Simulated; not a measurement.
Geometry relaxation of C9O (part 2 of 2)

C9O (slab, 10 atoms in the cell); DFT PBE+D3(BJ), scalar-relativistic, plane waves, PAW, no spin polarisation; cutoff 420 eV, 12×12×1 k-mesh, Gaussian smearing of 0.1 eV. The structure derives from an entry of the Crystallography Open Database. The input holds or restrains some coordinates. It belongs to a series of runs on one base structure; here: CO put at a hollow C-C site.

Geometry of the input (Å; fractional positions):
```
2.4650  0.0000  0.0000
-1.2325  2.1347  0.0000
0.0000  0.0000  30.2577
C  0.0000  0.0000  0.2809
C  0.6667  0.3333  0.2809
C  0.0000  0.0000  0.3923
C  0.3333  0.6667  0.3923
C  0.0000  0.0000  0.5036
C  0.6667  0.3333  0.5036
C  0.0000  0.0000  0.6150
C  0.3333  0.6667  0.6150
C  0.6667  0.3333  0.6374
O  0.6667  0.3333  0.6755
```

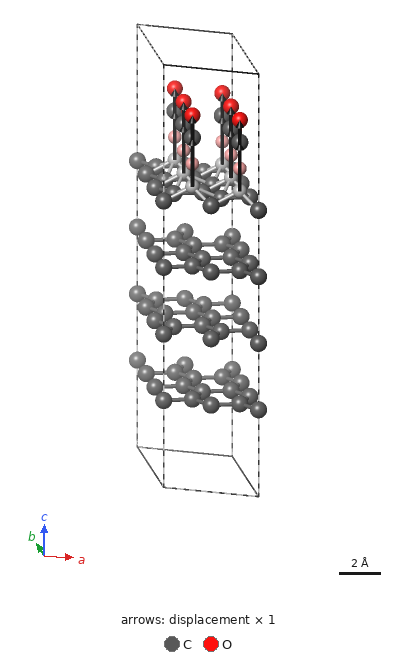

Figure 1. Start (faint) and end (solid) with the displacements as black arrows, at true length (ball-and-stick view of the 2 × 3 repeat of the cell, with the vacuum cut short, seen slightly off an axis). After 17 geometry steps the energy has fallen by 11.795 eV per cell of the calculation. Largest force component: 8.7 eV/Å at the start, 0.0042 eV/Å at the end. The line search rejected the trial step at point 15 (counted from 0) and went back. C9 moves most: 2.48 Å. Largest moves by element: C 2.48 Å, O 2.46 Å. The cell doesn't change. Among the contacts that change: C7–C9 1.577 → 3.454 Å, C9–O10 1.150 → 1.134 Å. Near contacts open: C7–C9 (1.58 → 3.45 Å), C8–C9 (1.58 → 3.45 Å). (Atoms are counted from 1 in the order of the input.)

```
WARN: The output density's exchange-correlation potential varies sharply where the density is thin. Do not read a vacuum level from v_tot or v_xc, or from such a field of the output density. On a cell that repeats whose density bears no net charge and no dipole along the vacuum's axis use v_es (v_loc + v_h of the components); under efield.dipole_correction with no amplitude use v_es + v_field, which holds any external_charges[].barrier, or the levels of the report's work_function block, which leave it out; under a non-zero efield.amplitude the vacuum is tilted and has no level; on a cell that repeats and bears such a dipole with no correction it is tilted too, and efield.dipole_correction with no amplitude gives each side of its ramp a level where efield: is served; in a cell that repeats whose density bears a net charge (total_charge, or a fill off its count) it is curved and has none; of a slab under crystal.periodic whose density bears no net charge use v_es, which has a level on each side, short of where the two are joined; of another it falls or rises all the way out and has none; of a slab beside external_charges read slab_vacuum_level instead, which it has where they leave it neutral. The grid or the basis barely resolves most such structure, and the values can differ between equally converged runs; as a rule a tighter scf.convergence.dr2_threshold does not remove it. Where the density itself ripples (under the LDA too) a higher basis.ecutwfc lessens it. The files hold the spikes' plane waves up to the density's cutoff. Files: v_tot_of_output_density and the like, and their columns of v_z.tsv (output.write_potential); v_xc_of_output_density and the like, and their columns of v_comp_z.tsv (output.write_potential_components). Measured: with its Gaussian average of σ = 0.25 Å subtracted twice, the exchange-correlation potential is over 0.1 eV at 25 of the grid points where the equally averaged density (valence and model cores) is under 1e-3 e/Å³, and 0.259 eV at the most among them, at an averaged density of 2.3e-7 e/Å³. The input density's (outcome.potential() and, of a run that writes arrays, v_tot and v_xc) is over 0.1 eV, so measured, at 6 points of its own thin density, 0.279 eV at the most. See output.write_potential in the manual, Limitations
SCF converged after 9 iterations
Free energy (F): -2824.131197 eV
Harris-Foulkes:  -2824.131197 eV  (|F-HF|=5.11e-10)
Internal energy: -2824.127582 eV  (E = F + TS)
E sigma→0 (E₀):  -2824.129389 eV
Entropy (-TS):   -0.003615 eV (-0.361 meV/atom)
Fermi energy:    1.531018 eV
Dipole field:    D = -0.049521 V/Å  (p = -0.043573 e·Å, saw-weighted, corrected)
Work function:   Φ+ = 5.7888 eV   Φ− = 4.2905 eV
Levels:          The Fermi level and band energies are counted from a zero that moves with the ramp; work functions are not
--- Per-component energies (eV) ---
  E_band       = -324.329484
  E_kinetic    = 987.230921
  E_local      = -29258.651062  (includes V_loc(G=0)·N_el)
  E_nonlocal   = 296.907203
  E_hartree    = 14184.857024
  E_xc         = -503.133157
  E_vxc        = -625.349441  (∫ρ·V_xc dr)
  E_paw        = -1051.996361  (= ΣΔE_a)
  E_vpaw       = -96.699144  (= ΣTr[D̂ρ^β])
  E_aug_tail   = 0.002492  (compensation charges beyond the density's cutoff)
  E_efield     = 0.001079  (sawtooth field / dipole correction)
  E_vefield    = 2.515428  (∫n·V_field dr)
  E_ewald      = 12522.053645
  E_disp       = -1.399366  (pairwise vdW)
  E_smearing   = -0.003615  (= −TS)
  E_closure    = 0.000000  (closes the sum)
  Σ components = -2824.131197   (vs F -2824.131197, Δ=0.00e0)
--- Forces (eV/Å), atoms counted from 1 ---
  atom   1  C      0.00000000    -0.00000000     0.01052465
  atom   2  C     -0.00000000     0.00000000    -0.01209852
  atom   3  C     -0.00000000     0.00000000    -0.00041461
  atom   4  C      0.00000000    -0.00000000     0.00576232
  atom   5  C      0.00000000    -0.00000000    -0.00158267
  atom   6  C     -0.00000000     0.00000000    -0.00420793
  atom   7  C     -0.00000000     0.00000000    -0.00098207
  atom   8  C      0.00000000    -0.00000000     0.00050488
  atom   9  C      0.00000000    -0.00000000     0.00051786
  atom  10  O      0.00000000    -0.00000000     0.00197235
  max |Σ_I F_I| component: 3.76e-6 eV/Å
--- Band table (eV; the first three rows and the last of 19) ---
  k-point 0: bands = ["-23.5549", "-18.0624", "-17.9535", "-17.8595", "-17.6101", "-9.0498", "-6.7497", "-6.2897", "-5.7604", "-5.3021", "-4.6198", "-2.3651", "-2.3651", "-1.4848", "-1.4848", "-1.4734", "-1.4734", "-1.4252", "-1.4252", "-1.1501", "-1.1501", "5.1209", "6.2605", "6.6070", "7.0937", "7.8004", "8.2193", "8.6376", "8.6376", "9.5019", "9.7788"]
  k-point 1: bands = ["-23.4692", "-17.8973", "-17.7893", "-17.6963", "-17.4465", "-8.9247", "-6.5504", "-6.1008", "-5.6004", "-5.1500", "-4.5978", "-2.5545", "-2.4456", "-2.1406", "-2.1233", "-2.0769", "-1.8264", "-1.8113", "-1.8014", "-1.7643", "-1.4891", "5.3421", "6.4761", "6.8179", "7.3114", "7.9473", "8.2048", "8.4430", "8.5157", "9.7023", "9.9261"]
  k-point 2: bands = ["-23.2266", "-17.4039", "-17.2985", "-17.2084", "-16.9575", "-8.5664", "-5.9617", "-5.6269", "-5.3032", "-4.7793", "-4.3511", "-3.7890", "-3.7590", "-3.7146", "-3.4393", "-2.8162", "-2.6596", "-2.6239", "-2.6042", "-2.5583", "-2.2828", "6.0049", "6.8935", "7.1168", "7.4625", "7.9996", "8.2006", "8.6195", "9.0792", "9.8467", "9.8924"]
  k-point 18: bands = ["-21.8666", "-11.1012", "-11.0469", "-11.0397", "-11.0250", "-10.9908", "-10.9639", "-10.7077", "-10.6994", "-9.0147", "-9.0079", "-8.9570", "-8.6747", "-6.4221", "-6.3919", "-6.3919", "-0.6619", "1.0846", "1.4475", "1.5343", "1.5425", "1.5868", "1.8456", "1.8683", "2.1817", "3.2171", "3.2226", "11.9370", "12.0149", "12.4113", "12.7485"]
--- Relaxed structure (18 steps of the walk, 17 accepted, 0 SCFs on fresh bases) ---
  F+E_penalty+E_count = -2824.13119676 eV   max|allowed force component| = 4.208e-3 eV/Å
  atoms:
    - { symbol: C, position: [-3.3306690739077814e-17, -1.480297366145334e-17, 0.2809206996] }
    - { symbol: C, position: [0.6666666666666665, 0.33333333333333326, 0.28092069179999996] }
    - { symbol: C, position: [-3.3306690739077814e-17, -1.480297366145334e-17, 0.3922716013] }
    - { symbol: C, position: [0.33333333333333326, 0.6666666666666666, 0.3922715935] }
    - { symbol: C, position: [-3.306493947442178e-17, -1.480297366145334e-17, 0.5041546822348923] }
    - { symbol: C, position: [0.6666666666666665, 0.33333333333333326, 0.5041468130297786] }
    - { symbol: C, position: [-3.3111495110528546e-17, -1.4802973661453376e-17, 0.6154030987683169] }
    - { symbol: C, position: [0.33333333333333326, 0.6666666666666666, 0.6154179137774283] }
    - { symbol: C, position: [0.6666666666666665, 0.33333333333333326, 0.7194273152501688] }
    - { symbol: O, position: [0.6666666666666665, 0.33333333333333326, 0.7569091219834582] }
```

### Trajectory as extended XYZ (Å, eV, eV/Å), 10 of the 18 frames kept, from step=1 to step=18
```
10
Lattice="2.4650 0.0000 0.0000 -1.2325 2.1347 0.0000 0.0000 0.0000 30.2577" Properties=species:S:1:pos:R:3:forces:R:3 step=1 energy=-2812.33592
C     0.0000    0.0000    8.5000    0.0000   0.0000   0.0081
C     1.2325    0.7116    8.5000    0.0000   0.0000  -0.0116
C     0.0000    0.0000   11.8692    0.0000   0.0000   0.0033
C     0.0000    1.4232   11.8692    0.0000   0.0000   0.0035
C     0.0000    0.0000   15.2384    0.0000   0.0000  -0.0130
C     1.2325    0.7116   15.2384    0.0000   0.0000   0.0230
C     0.0000    0.0000   18.6076    0.0000   0.0000  -7.7402
C     0.0000    1.4232   18.6076    0.0000   0.0000  -7.8042
C     1.2325    0.7116   19.2876    0.0000   0.0000   6.8305
O     1.2325    0.7116   20.4377    0.0000   0.0000   8.6994
10
Lattice="2.4650 0.0000 0.0000 -1.2325 2.1347 0.0000 0.0000 0.0000 30.2577" Properties=species:S:1:pos:R:3:forces:R:3 step=3 energy=-2818.01940
C     0.0000    0.0000    8.5000    0.0000   0.0000   0.0121
C     1.2325    0.7116    8.5000    0.0000   0.0000  -0.0116
C     0.0000    0.0000   11.8692    0.0000   0.0000   0.0026
C     0.0000    1.4232   11.8692    0.0000   0.0000   0.0202
C     0.0000    0.0000   15.3079    0.0000   0.0000  -0.0842
C     1.2325    0.7116   15.3098    0.0000   0.0000  -0.1141
C     0.0000    0.0000   18.3005    0.0000   0.0000  -4.7274
C     0.0000    1.4232   18.2981    0.0000   0.0000  -4.7685
C     1.2325    0.7116   19.4622    0.0000   0.0000  12.0952
O     1.2325    0.7116   20.6669    0.0000   0.0000  -2.4244
10
Lattice="2.4650 0.0000 0.0000 -1.2325 2.1347 0.0000 0.0000 0.0000 30.2577" Properties=species:S:1:pos:R:3:forces:R:3 step=5 energy=-2821.94479
C     0.0000    0.0000    8.5000    0.0000   0.0000   0.0125
C     1.2325    0.7116    8.5000    0.0000   0.0000  -0.0125
C     0.0000    0.0000   11.8692    0.0000   0.0000  -0.0022
C     0.0000    1.4232   11.8692    0.0000   0.0000   0.0115
C     0.0000    0.0000   15.2868    0.0000   0.0000  -0.3800
C     1.2325    0.7116   15.2881    0.0000   0.0000  -0.6396
C     0.0000    0.0000   17.9512    0.0000   0.0000  -1.7442
C     0.0000    1.4232   17.9481    0.0000   0.0000  -1.4817
C     1.2325    0.7116   19.7984    0.0000   0.0000  11.8276
O     1.2325    0.7116   21.0309    0.0000   0.0000  -7.5927
10
Lattice="2.4650 0.0000 0.0000 -1.2325 2.1347 0.0000 0.0000 0.0000 30.2577" Properties=species:S:1:pos:R:3:forces:R:3 step=7 energy=-2823.69546
C     0.0000    0.0000    8.5000    0.0000   0.0000   0.0125
C     1.2325    0.7116    8.5000    0.0000   0.0000  -0.0122
C     0.0000    0.0000   11.8692    0.0000   0.0000  -0.0485
C     0.0000    1.4232   11.8692    0.0000   0.0000  -0.0477
C     0.0000    0.0000   15.0549    0.0000   0.0000  -0.3106
C     1.2325    0.7116   15.0475    0.0000   0.0000  -0.1965
C     0.0000    0.0000   17.8509    0.0000   0.0000  -0.2776
C     0.0000    1.4232   17.8561    0.0000   0.0000  -0.3055
C     1.2325    0.7116   20.1873    0.0000   0.0000  -0.1939
O     1.2325    0.7116   21.3108    0.0000   0.0000   1.3795
10
Lattice="2.4650 0.0000 0.0000 -1.2325 2.1347 0.0000 0.0000 0.0000 30.2577" Properties=species:S:1:pos:R:3:forces:R:3 step=9 energy=-2823.99325
C     0.0000    0.0000    8.5000    0.0000   0.0000   0.0115
C     1.2325    0.7116    8.5000    0.0000   0.0000  -0.0114
C     0.0000    0.0000   11.8692    0.0000   0.0000  -0.1181
C     0.0000    1.4232   11.8692    0.0000   0.0000  -0.1432
C     0.0000    0.0000   14.8738    0.0000   0.0000  -0.1044
C     1.2325    0.7116   14.8668    0.0000   0.0000   0.0957
C     0.0000    0.0000   17.8589    0.0000   0.0000   0.0657
C     0.0000    1.4232   17.8665    0.0000   0.0000  -0.1234
C     1.2325    0.7116   20.5540    0.0000   0.0000   0.2971
O     1.2325    0.7116   21.6879    0.0000   0.0000   0.0307
10
Lattice="2.4650 0.0000 0.0000 -1.2325 2.1347 0.0000 0.0000 0.0000 30.2577" Properties=species:S:1:pos:R:3:forces:R:3 step=10 energy=-2824.04429
C     0.0000    0.0000    8.5000    0.0000   0.0000   0.0115
C     1.2325    0.7116    8.5000    0.0000   0.0000  -0.0114
C     0.0000    0.0000   11.8692    0.0000   0.0000  -0.0981
C     0.0000    1.4232   11.8692    0.0000   0.0000  -0.1187
C     0.0000    0.0000   14.9103    0.0000   0.0000  -0.0536
C     1.2325    0.7116   14.9062    0.0000   0.0000   0.0595
C     0.0000    0.0000   17.9487    0.0000   0.0000   0.0648
C     0.0000    1.4232   17.9540    0.0000   0.0000  -0.0615
C     1.2325    0.7116   20.7537    0.0000   0.0000   0.2063
O     1.2325    0.7116   21.8879    0.0000   0.0000   0.0012
10
Lattice="2.4650 0.0000 0.0000 -1.2325 2.1347 0.0000 0.0000 0.0000 30.2577" Properties=species:S:1:pos:R:3:forces:R:3 step=12 energy=-2824.10219
C     0.0000    0.0000    8.5000    0.0000   0.0000   0.0106
C     1.2325    0.7116    8.5000    0.0000   0.0000  -0.0116
C     0.0000    0.0000   11.8692    0.0000   0.0000  -0.0592
C     0.0000    1.4232   11.8692    0.0000   0.0000  -0.0719
C     0.0000    0.0000   14.9961    0.0000   0.0000   0.0367
C     1.2325    0.7116   14.9971    0.0000   0.0000  -0.0102
C     0.0000    0.0000   18.1586    0.0000   0.0000   0.0007
C     0.0000    1.4232   18.1586    0.0000   0.0000   0.0321
C     1.2325    0.7116   21.1404    0.0000   0.0000   0.0235
O     1.2325    0.7116   22.2741    0.0000   0.0000   0.0493
10
Lattice="2.4650 0.0000 0.0000 -1.2325 2.1347 0.0000 0.0000 0.0000 30.2577" Properties=species:S:1:pos:R:3:forces:R:3 step=14 energy=-2824.12742
C     0.0000    0.0000    8.5000    0.0000   0.0000   0.0104
C     1.2325    0.7116    8.5000    0.0000   0.0000  -0.0119
C     0.0000    0.0000   11.8692    0.0000   0.0000  -0.0192
C     0.0000    1.4232   11.8692    0.0000   0.0000  -0.0198
C     0.0000    0.0000   15.1398    0.0000   0.0000   0.0217
C     1.2325    0.7116   15.1405    0.0000   0.0000  -0.0148
C     0.0000    0.0000   18.4261    0.0000   0.0000  -0.0115
C     0.0000    1.4232   18.4255    0.0000   0.0000   0.0269
C     1.2325    0.7116   21.5263    0.0000   0.0000  -0.0241
O     1.2325    0.7116   22.6600    0.0000   0.0000   0.0423
10
Lattice="2.4650 0.0000 0.0000 -1.2325 2.1347 0.0000 0.0000 0.0000 30.2577" Properties=species:S:1:pos:R:3:forces:R:3 step=16 energy=-2824.12728 accepted=F
C     0.0000    0.0000    8.5000    0.0000   0.0000   0.0113
C     1.2325    0.7116    8.5000    0.0000   0.0000  -0.0124
C     0.0000    0.0000   11.8692    0.0000   0.0000   0.0089
C     0.0000    1.4232   11.8692    0.0000   0.0000   0.0211
C     0.0000    0.0000   15.3569    0.0000   0.0000  -0.0357
C     1.2325    0.7116   15.3557    0.0000   0.0000  -0.0188
C     0.0000    0.0000   18.6584    0.0000   0.0000   0.0403
C     0.0000    1.4232   18.6600    0.0000   0.0000   0.0100
C     1.2325    0.7116   21.9137    0.0000   0.0000   0.0249
O     1.2325    0.7116   23.0482    0.0000   0.0000  -0.0495
10
Lattice="2.4650 0.0000 0.0000 -1.2325 2.1347 0.0000 0.0000 0.0000 30.2577" Properties=species:S:1:pos:R:3:forces:R:3 step=18 energy=-2824.13120
C     0.0000    0.0000    8.5000    0.0000   0.0000   0.0105
C     1.2325    0.7116    8.5000    0.0000   0.0000  -0.0121
C     0.0000    0.0000   11.8692    0.0000   0.0000  -0.0004
C     0.0000    1.4232   11.8692    0.0000   0.0000   0.0058
C     0.0000    0.0000   15.2545    0.0000   0.0000  -0.0016
C     1.2325    0.7116   15.2543    0.0000   0.0000  -0.0042
C     0.0000    0.0000   18.6207    0.0000   0.0000  -0.0010
C     0.0000    1.4232   18.6211    0.0000   0.0000   0.0005
C     1.2325    0.7116   21.7682    0.0000   0.0000   0.0005
O     1.2325    0.7116   22.9023    0.0000   0.0000   0.0020
```

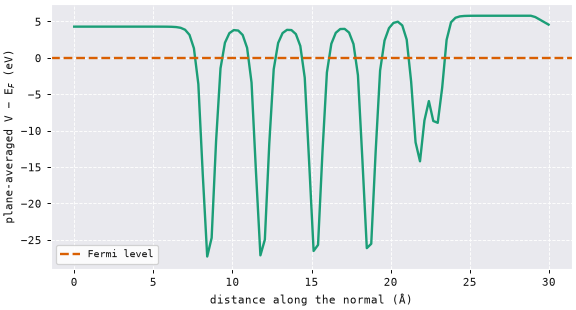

Figure 2. Plane average of the electrostatic potential energy of an electron across the cell, from the Fermi level. The vacuum level lies 5.79 eV above the Fermi level on the upper side and 4.29 eV on the lower.

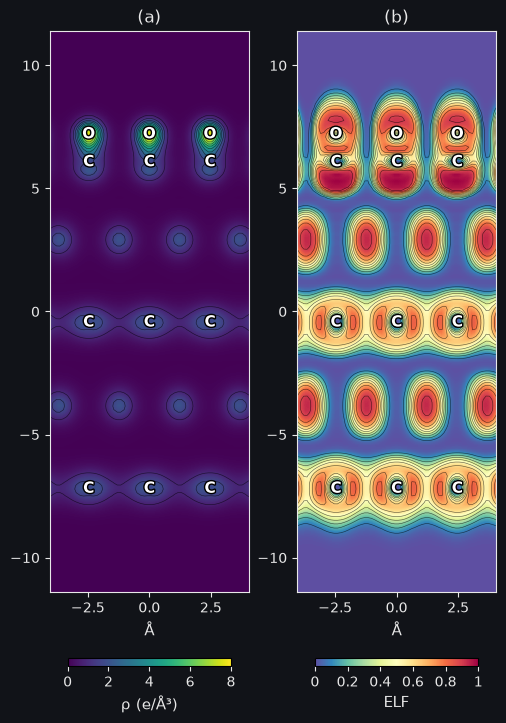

Figure 3. (a) valence charge density (pseudo); (b) electron localisation function on the (11̄0) plane of the calculation cell, a cut from vacuum to vacuum. C–O (1.13 Å): ρ is about 4.1 e/Å³ halfway; the ELF peaks at about 0.85 between the atoms (inside overlapping PAW spheres, so only a guide) (a double or triple bond). The density dies away to nearly zero in the vacuum. The plotted fields are those of the smooth pseudo-waves, so they aren't physical inside the PAW spheres.

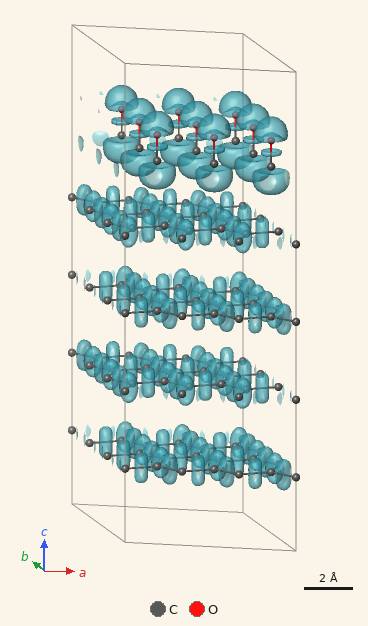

Figure 4. Isosurface of the electron localisation function at 0.8 (cyan), seen slightly off an axis. Core shells and regions of very low density are left out. Sticks mark near contacts. Values along some short contacts: C–O (1.13 Å): the ELF peaks at about 0.85 between the atoms (inside overlapping PAW spheres, so only a guide); a double or triple bond. C–C (1.42 Å): the ELF peaks at about 0.95 between the atoms, which marks a covalent bond.

### Results in brief

```csv
quantity,value
outcome,converged under the restraints of the input
electrons treated,42
free energy,−2824.1312 eV
"work function, top face",5.79 eV
"work function, bottom face",4.29 eV
Fermi energy,1.531 eV
gap on the k-point mesh,none (metallic)
final volume,159.22 Å³
work function (upper face),5.79 eV
"largest force (length of the vector) at the end, held atoms and coordinates included",0.012 eV/Å
wall time,91 s (CPU time 3 min)
peak memory,0.5 GiB
```

### Remarks

The electronic state found may not be the lowest one. Notes on the run: the exchange-correlation potential is rough where the density is thin.

Hardware used: 2 threads of AMD EPYC 7R43 (Zen 3). The host was shared, and the program was a development build.
